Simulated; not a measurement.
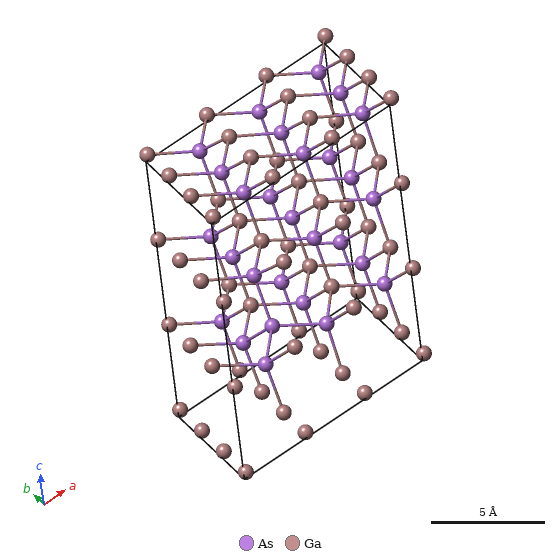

We look at a ball-and-stick model of the crystal slightly off an axis. Thin lines show the supercell, with boundary atoms drawn in all their periodic places. The host is GaAs, in a cell of 54 sites, and the cell carries a charge of +1.

### Identify the point defect.

Arsenic on a gallium site (an antisite). It is bonded to four As in a tetrahedral arrangement at about 2.5 Å.

All computed values are from DFT LDA, scalar-relativistic, plane waves, PAW. Settings: wavefunction cutoff 420 eV, a 2×2×2 k-point mesh, Gaussian smearing of 0.02 eV, collinear spins.

### Does the defect carry a magnetic moment?

No net moment in this solution; with an odd number of electrons that comes from partly filled bands.

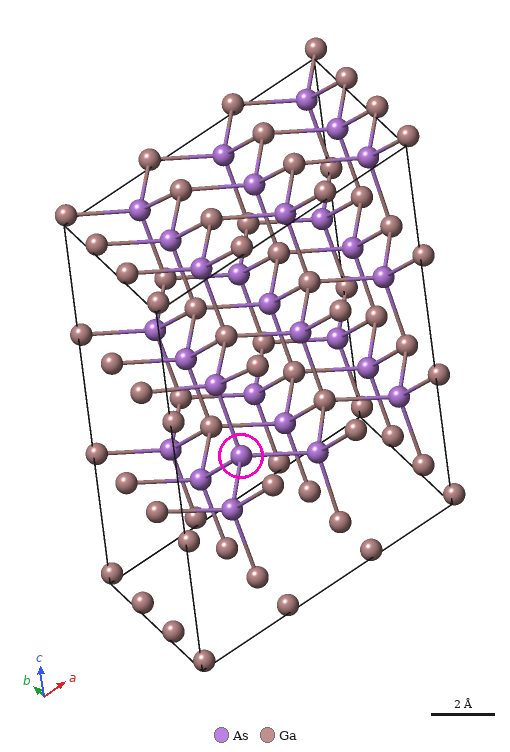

The same cell with a ring at the defect's site.

The atoms were relaxed in the host's cell with the program, DFT LDA, scalar-relativistic, plane waves, PAW.

Run time: a run of the LDA relaxation behind this (54 atoms in its input) took 14 min of wall time on 8 threads of Intel Xeon Platinum 8259CL (Skylake/Cascade Lake), with a peak memory of 15 GiB. The machine was shared, so the time is rough. The program was a development build.
